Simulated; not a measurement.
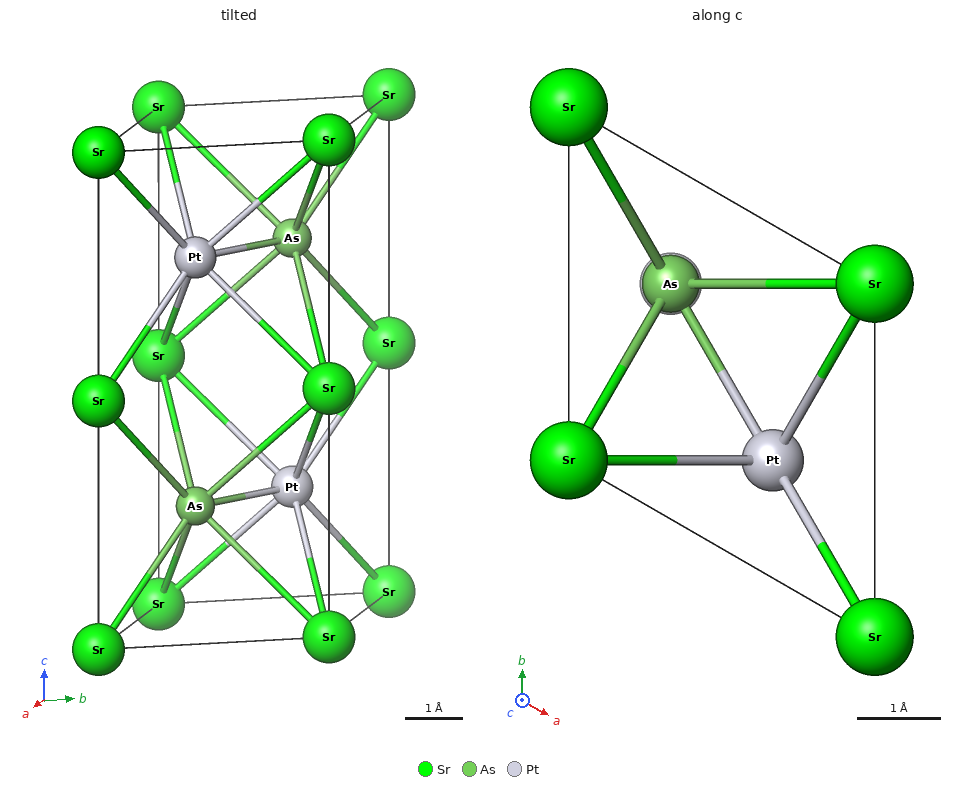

An orthographic ball-and-stick view of the structure, slightly off an axis and along the c axis. The edges of the conventional unit cell are marked. Cell: a = 4.26 Å, b = 4.26 Å, c = 9.03 Å, α = 90.00°, β = 90.00°, γ = 120.00°.

Provenance: a structure listed in the Materials Project. Earlier steps of the study may have refined or changed the cell and positions. A calculation with the program used it as input.

### Notes on the structure:

It has the composition SrAsPt. Its lattice is primitive hexagonal, its space group P6_3/mmc (No. 194). In terms of structure types, this is ZrBeSi type. The cell holds 6 atoms (2 Sr, 2 As, 2 Pt), Z = 2. The Sr atoms are each bonded to six As and six Pt (about 3.3 Å to As, 3.3 Å to Pt). Each As atom has six Sr and three Pt (about 3.3 Å to Sr, 2.5 Å to Pt) around it. Pt is coordinated by six Sr and three As (about 3.3 Å to Sr, 2.5 Å to As). With all bonds counted the structure is a three-dimensional framework. Leaving out the bonds to Sr, what remains is AsPt layers parallel to (001).

The numbers come from DFT r2SCAN, scalar-relativistic, plane waves, PAW, using plane-wave cutoff 500 eV, Brillouin-zone sampling on a 12×12×4 mesh, Gaussian smearing of 0.1 eV, no spin polarisation.

### Predict the gap.

No gap: in this calculation bands cross the Fermi level.

### Estimate the Bader charges.

Sr +1.46 e; As -0.51 e; Pt -0.95 e.

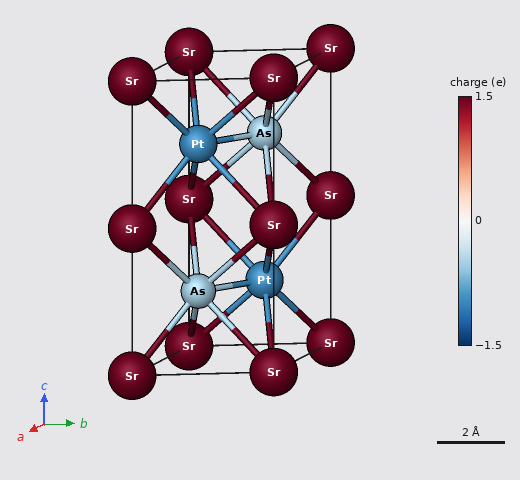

The atoms coloured by those charges. The run's cell of 6 atoms is drawn.

### Does the calculation find this structure at rest?

Yes. All forces vanish to within 0.01 eV/Å. The pressure is 0.0 GPa, close to zero.

Time and hardware: the r2SCAN single point behind this (6 atoms in its input) took 2.2 min (wall time) on 2 threads of virtual AMD Turin (Zen 5), with a peak memory of 1.3 GiB. Launch command: `dft run input.yaml --threads 2 --pin off --max-ram 5120MiB --backend cpu --events-out ev --progress --plain --runs-dir out`. The host was shared, so the time is rough. The program was a development build.
